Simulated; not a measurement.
## Single-point calculation, with input and output: KCrO₂

System: KCrO₂ (4 atoms in the cell).
Method: DFT PBEsol+U, scalar-relativistic, plane waves, PAW, Ueff = 1.7 eV on Cr d, spin-polarised.

The structure derives from an entry of the Crystallography Open Database. Figures and captions count atoms from 1; the log counts them from 0 in places.

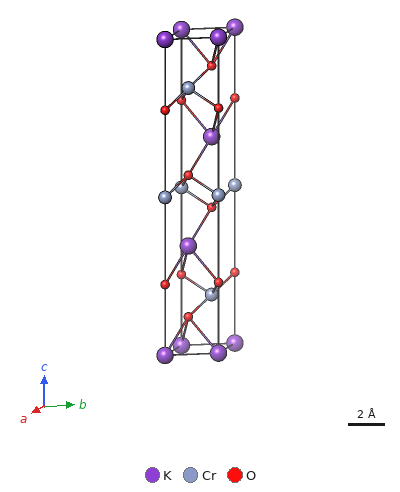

The input geometry (ball-and-stick view of the cell 3 times as large as that of the calculation, set on its symmetry axes, seen slightly off an axis).

### Input file
```yaml
crystal:
  lattice:
    - [1.5221224639, 0.8787978143, 5.9640704712]
    - [-1.5221224639, 0.8787978143, 5.9640704712]
    - [0.0, -1.7575956286, 5.9640704712]
  atoms:
    - { symbol: K, position: [0.0, 0.0, 0.0] }
    - { symbol: Cr, position: [0.5, 0.5, 0.5], spin: 3.0 }
    - { symbol: O, position: [0.2241, 0.2241, 0.2241] }
    - { symbol: O, position: [0.7759, 0.7759, 0.7759] }
basis:
  ecutwfc: 420
  ecutrho_ratio: 4
kpoints:
  mp_grid: { grid: [10, 10, 10] }
hamiltonian:
  xc: pbesol
  hubbard: { sites: [{ species: Cr, l: d, u_eff: 1.7 }] }
scf:
  occupations: { method: gaussian, width: 0.05 }
  lower_state_search: "off"
output:
  forces: true
  stress: true
  eigenvalues: true
  populations: true
  hubbard: { sites: [{ species: Cr, l: d }] }
magnetization:
  spin_polarized: true
checkpoint:
  read: start.run
  write: ck
  compress: false
  write_wavefunctions: false
  write_every: 100000
```

Hardware: 4 threads of Intel Xeon @ 2.70GHz, 189 GiB of memory available, shared host.

Launch command:
```bash
dft run input.yaml --threads 4 --pin off --max-ram 9216MiB --backend cpu --events-out ev --progress --plain --runs-dir out
```

### The program's output
```
basis.fft_grid_basis auto: the FFT boxes are laid along the combinations [[1, 0, -1], [0, 1, -1], [0, 0, 1]] of the cell's own vectors, 3.044, 3.044 and 6.218 Å long. The dense box has 24×24×45 points. Along the cell's own vectors, as sized, it would have 45×45×45, 3.52 times as many. Of the 12 symmetry operations that the crystal satisfies within crystal.symmetry.tolerance (time reversal apart; of a slab, those that keep its plane) the dense box along the cell's own vectors carries 12, and the one as laid loses 8 of those. basis.fft_grid_basis: typed keeps the cell's own vectors: state it where this run's energies or levels are differenced outside the engine with another run's, or held beside a run that keeps those vectors.
K: projections on atomic orbitals take those of the free atom [Ne] 3s2 3p6 4s1, of charge +0.00 (hamiltonian.pseudopotentials.projection_atoms); the dataset's partial waves leave at most 2.3e-7 of an orbital's norm unspanned inside its sphere
Cr: projections on atomic orbitals take those of the free atom [Ne] 3s2 3p6 3d5 4s1, of charge +0.00 (hamiltonian.pseudopotentials.projection_atoms); the dataset's partial waves leave at most 7.0e-7 of an orbital's norm unspanned inside its sphere
O: projections on atomic orbitals take those of the free atom [He] 2s2 2p4, of charge +0.00 (hamiltonian.pseudopotentials.projection_atoms); the dataset's partial waves leave at most 1.9e-8 of an orbital's norm unspanned inside its sphere
Engine: dft, x86_64-unknown-linux-gnu
Pseudopotentials: kind: paw
Pseudopotential: K, paw, valence charge 9, recommended cutoff 420 eV (normal), K.paw
Pseudopotential: Cr, paw, valence charge 14, recommended cutoff 420 eV (normal), Cr.paw
Pseudopotential: O, paw, valence charge 6, recommended cutoff 420 eV (normal), O.paw
Functional definition: PBEsol
  exchange = pbesol_x
  correlation = pbesol_c
Crystal: 4 atoms, lattice volume = 47.867 Å³
Basis set: ecut = 420 eV, 949 PW (Γ), FFT grids on a1−a3, a2−a3, a3, exchange–correlation on 48×48×90 points (8 copies of the dense FFT grid, shifted against one another)
Bands: 23, of which v1, the nominal top of the filled ones, is band 18 counted from 1 (17 counted from 0)
Symmetry: 12 space group operations
Space group: R-3m (ITA 166), of the structure as read, at distance tolerance 3.6e-5 Å
Magnetic group: BNS 166.97 (UNI 1327), of the structure as read, at distance tolerance 3.6e-5 Å
k-points: 116 of 1000
Non-local potential: K, projectors of the file, l = 0: 3, l = 1: 2, l = 2: 2
Non-local potential: Cr, projectors of the file, l = 0: 3, l = 1: 2, l = 2: 3, l = 3: 1
Non-local potential: O, projectors of the file, l = 0: 2, l = 1: 2, l = 2: 1
PAW form: soft (Blöchl's): semilocal exchange-correlation on the pseudo side does not see the compensation charge
PAW frozen core: K, regenerated for the run's functional, and the local potential with it (the file was generated under x = pbe(κ = 0.804, μ = 0.2195149727645171), c = pbe(β = 0.06672455060314922))
PAW frozen core: Cr, regenerated for the run's functional, and the local potential with it (the file was generated under x = pbe(κ = 0.804, μ = 0.2195149727645171), c = pbe(β = 0.06672455060314922))
PAW frozen core: O, regenerated for the run's functional, and the local potential with it (the file was generated under x = pbe(κ = 0.804, μ = 0.2195149727645171), c = pbe(β = 0.06672455060314922))
PAW one-centre angular grid: K, 110 points (default); XC on 64 Gauss nodes
PAW one-centre angular grid: Cr, 590 points (default); XC on 64 Gauss nodes
PAW one-centre angular grid: O, 110 points (default); XC on 64 Gauss nodes
Initial density: read from a saved state, or passed on in memory by an earlier SCF of this step, an earlier step, the calling program or the single point that the run made first
Stability of the state it starts from, as read at its close in the collinear treatment: not read negative (Ritz values of 1 − χ₀K, real part plus size of imaginary part, from 0.62 to 1.5, by its mixing steps under the symmetry group of the SCF that read it); its run was given moments
Starting moments: Σ|m| = 3 μB on 1 of 4 sites; this step starts from the density that it was given
Initial wavefunctions: pseudopotential atomic-orbital guess
Functional: x = pbesol(κ = 0.804, μ = 0.12345679012345678), c = pbesol(β = 0.046)
iter 1 solved again at ethr=3.12e-7 eV; its pass at ethr=3.10e-3 eV (dr2=1.09e-4 eV) is discarded
SCF iter   1: F=—  HF=-5988.031161 eV  |F-HF|=—  |Δ(HF+E_count)|=         —  Δρ=8.24e-5 (↑2.59e-5 ↓8.24e-5)  dr2=5.23e-6  dr2_m=4.44e-7  M=3.000 μB ∫|m|=3.150 μB  β_m=0.30  ethr=3.12e-7  ⟨swp⟩=3.0  Hψ=37063  notcnv=0
preconditioner: auto → none  [insulator: Δε(μ)=2.099 eV  Ē_g=12.341 eV  σ=0.050 eV  W_gap=1.00  n_scr=16 (ndim 8)  ℏωp=26.8 eV  f_vac=0.010  D(μ)=0.00/eV (n_scr^D=0)  ε∞_Penn≈5.7]
SCF iter   2: F=—  HF=-5988.031160 eV  |F-HF|=—  |Δ(HF+E_count)|=   1.12e-6  Δρ=5.74e-5 (↑5.74e-5 ↓2.26e-5)  dr2=1.38e-6  dr2_m=4.61e-7  M=3.000 μB ∫|m|=3.150 μB  β_m=0.27  ethr=1.49e-8  ⟨swp⟩=2.0  Hψ=8173  notcnv=0
SCF iter   3: F=—  HF=-5988.031160 eV  |F-HF|=—  |Δ(HF+E_count)|=   1.64e-7  Δρ=2.99e-5 (↑2.19e-5 ↓2.99e-5)  dr2=8.99e-8  dr2_m=2.65e-7  M=3.000 μB ∫|m|=3.150 μB  β_m=0.45  ethr=2.86e-10  ⟨swp⟩=3.1  Hψ=19329  notcnv=0
iter 4 did not close the SCF: its close was put off for a magnetic moment that had not settled (scf_convergence_deferred on its scf_iter line)
SCF iter   4: F=-5988.031160 eV  HF=-5988.031160 eV  |F-HF|=1.96e-8  |Δ(HF+E_count)|=   2.09e-7  Δρ=1.42e-5 (↑1.42e-5 ↓1.25e-5)  dr2=5.96e-8  dr2_m=6.91e-8  M=3.000 μB ∫|m|=3.150 μB  β_m=0.45  ethr=2.57e-10  ⟨swp⟩=4.0  Hψ=15440  notcnv=0
SCF iter   5: F=-5988.031160 eV  HF=-5988.031160 eV  |F-HF|=1.17e-9  |Δ(HF+E_count)|=   3.25e-8  Δρ=3.56e-6 (↑3.56e-6 ↓3.40e-6)  dr2=2.86e-9  dr2_m=3.95e-9  M=3.000 μB ∫|m|=3.150 μB  ethr=1.70e-10  ⟨swp⟩=1.9  Hψ=17279  notcnv=0
SCF 1 converged in 5 iterations: F = -5988.031160 eV  dr2 = 2.86e-9
  greatest PAW one-centre occupation: 1.000 electrons in one spin orbital (limit 2), on the Cr atom at site 1 (counted from 0), in its partial waves of l = 0
SCF converged after 5 iterations
Magnetization: 3.0000 μB (19.0000 up, 16.0000 down)
Absolute magnetization: 3.1507 μB (∫|ρ↑−ρ↓|, with the PAW one-centre terms)
Spin contamination: 0.0310 ħ² per cell (⟨S²⟩ above its minimum at these occupations)
Per-site moments (μB) at R_I (Å): [(0.0015229466083607572, 1.0842492441797251), (2.4858798311246826, 0.8398325104791715), (-0.016183903922692797, 0.8398325104791715), (-0.016183903922692713, 0.8398325104791717)]
Free energy (F): -5988.031160 eV
Harris-Foulkes:  -5988.031160 eV  (|F-HF|=1.17e-9)
Internal energy: -5988.031160 eV  (E = F + TS)
E sigma→0 (E₀):  -5988.031160 eV
Fermi energy:    11.606699 eV
--- Per-component energies (eV) ---
  E_band       = -284.595499
  E_kinetic    = 945.166811
  E_local      = -3022.832311  (includes V_loc(G=0)·N_el)
  E_nonlocal   = 192.219995
  E_hartree    = 1235.062684
  E_xc         = -418.111504
  E_vxc        = -528.733434  (∫ρ·V_xc dr)
  E_hubbard    = 0.935730  (on-site DFT+U / exact-exchange correction)
  E_vhub       = -1.876076  (the Hubbard potential's part of the band-sum identity)
  E_paw        = -2233.984590  (= ΣΔE_a)
  E_vpaw       = -338.671899  (= ΣTr[D̂ρ^β])
  E_aug_tail   = 0.005009  (compensation charges beyond the density's cutoff)
  E_ewald      = -2686.831446
  E_core_change = 0.338460  (= ΣΔE_core)
  E_smearing   = -0.000000  (= −TS)
  E_closure    = -0.000000  (closes the sum)
  Σ components = -5988.031160   (vs F -5988.031160, Δ=0.00e0)
--- Forces (eV/Å), atoms counted from 1 ---
  atom   1  K     -0.00000000     0.00000000     0.00000000
  atom   2  Cr    -0.00000000    -0.00000000     0.00000000
  atom   3  O      0.00000000     0.00000000    -0.25064595
  atom   4  O      0.00000000    -0.00000000     0.25064595
  max |Σ_I F_I| component: 2.10e-30 eV/Å
--- Stress (GPa, compression-positive) ---
       -0.103901       0.000000       0.000000
        0.000000      -0.103901       0.000000
        0.000000       0.000000      -4.000314
  P = ⅓ Tr σ = -1.4027 GPa (-14.027 kbar)
--- Band table (eV; the first three rows and the last of 232) ---
  k-point 0 ↑: bands = ["-61.7190", "-33.1709", "-33.1059", "-33.1059", "-19.7902", "-8.0172", "-7.0418", "-2.6785", "-2.2905", "-2.2905", "4.6803", "5.9519", "5.9519", "8.7295", "8.8758", "8.8758", "9.1274", "9.1274", "10.3569", "13.6899", "13.6899", "13.7889", "16.1409"]
  k-point 1 ↑: bands = ["-61.7170", "-33.1685", "-33.1195", "-33.1089", "-19.7499", "-7.9347", "-7.0139", "-2.6987", "-2.5066", "-2.3363", "4.8522", "5.8579", "6.0390", "8.0785", "8.3832", "8.7291", "9.4335", "9.5581", "10.4352", "13.4657", "13.6643", "14.2387", "16.4904"]
  k-point 2 ↑: bands = ["-61.7123", "-33.1626", "-33.1548", "-33.1168", "-19.6421", "-7.7092", "-6.9542", "-3.0373", "-2.7299", "-2.4537", "5.2301", "5.6723", "6.2648", "6.9521", "7.8572", "8.6789", "9.5733", "9.8939", "10.4955", "13.0449", "13.6284", "15.1396", "16.6632"]
  k-point 115 ↓: bands = ["-58.7048", "-30.1809", "-30.1809", "-30.1439", "-19.7838", "-8.1732", "-6.6549", "-2.8812", "-2.2886", "-2.2886", "6.1659", "6.7085", "6.7085", "7.9267", "8.7829", "8.7829", "13.5951", "13.5951", "14.1862", "14.3453", "15.4006", "15.4006", "17.3312"]
Occupation matrices written to [file]
--- Löwdin populations: 4 sites ---
  site symbol       q [e]    m [muB]
     0      K      8.1683     0.0124
     1     Cr     12.8152     2.9620
     2      O      6.8944    -0.0079
     3      O      6.8944    -0.0079
  spilling = 0.006505 (of n_electrons = 35.000000)
--- Occupation matrices: 1 shell (run DFT+U table (all-electron-ortho-atomic); ε = 4.40e-3) ---
  Cr1 d_3D: site group D3d (-3m)
  Cr1 d_3D up     Tr n = 3.6645  λ = 0.351 0.351 0.987 0.987 0.988  [2× xz 0.30 Eg(1.00) | 3× z2 0.33 Eg(0.67)]
  Cr1 d_3D dn     Tr n = 0.7443  λ = 0.088 0.092 0.092 0.236 0.236  [3× z2 0.33 Eg(0.67) | 2× xz 0.29 Eg(1.00)]
  Tr n, λ and their labels are of the run-group-symmetrised matrices; stabiliser: 12 of 24 elements of G0×{1,Θ} (closed), max defect 2.0e-15 at τ = 9.3e-4
```

### File populations.tsv
```
# site	symbol	l	j	q_up	q_dn
# orbitals = lowdin
# n_electrons = 35.000000
# spilling = 0.006505
# projection_atom_K: [Ne] 3s2 3p6 4s1
# projection_atom_Cr: [Ne] 3s2 3p6 3d5 4s1
# projection_atom_O: [He] 2s2 2p4
0	K	0_3S	-	0.978257	0.977802
0	K	0_4S	-	0.131303	0.118873
0	K	1_3P	-	2.980797	2.981315
1	Cr	0_3S	-	0.995197	0.995253
1	Cr	0_4S	-	0.232863	0.189654
1	Cr	1_3P	-	2.996029	2.996292
1	Cr	2_3D	-	3.664505	0.745438
2	O	0_2S	-	0.892778	0.892422
2	O	1_2P	-	2.550467	2.558706
3	O	0_2S	-	0.892778	0.892422
3	O	1_2P	-	2.550467	2.558706
```

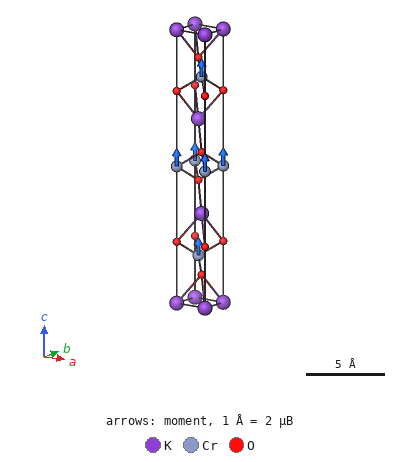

Magnetic moments of the sites as blue arrows (ball-and-stick view of the cell 3 times as large as that of the calculation, set on its symmetry axes, seen slightly off an axis); small moments hardly show. The run is collinear, so the axis drawn is arbitrary. Site moments: Cr2 (2.49 μB). They are counted near the atoms and needn't add up to the moment of the cell. Atoms are counted from 1 in the order of the input.

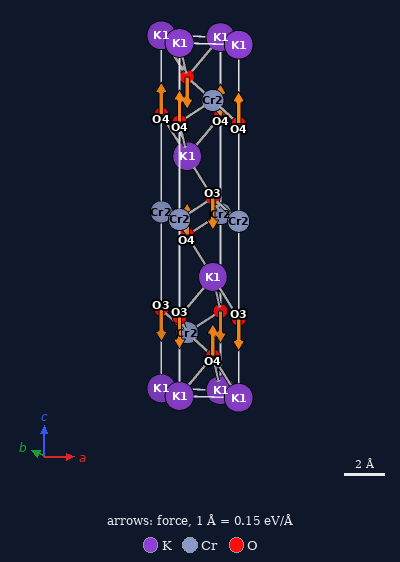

Forces on the atoms as orange arrows (ball-and-stick view of the cell 3 times as large as that of the calculation, set on its symmetry axes, seen slightly off an axis; atoms are numbered from 1 in the order of the input). The largest act on O3, O4 (0.25 eV/Å). The geometry is not a stationary point of this energy.

### Summary

- outcome: converged
- space group (tolerance 0.01 Å): R-3m (166)
- electrons treated: 35
- free energy: −5988.0312 eV
- Fermi energy: 11.607 eV
- gap on the k-point mesh: 2.10 eV
- net moment of the cell: 3.00 μB
- integrated absolute moment: 3.15 μB
- pressure: −1.40 GPa
- largest force (length of the vector): 0.251 eV/Å
- wall time: 8.4 s (CPU time 26 s)
- peak memory: 0.63 GiB

### Notes

Warnings of the run: the state was not tested for a lower one.
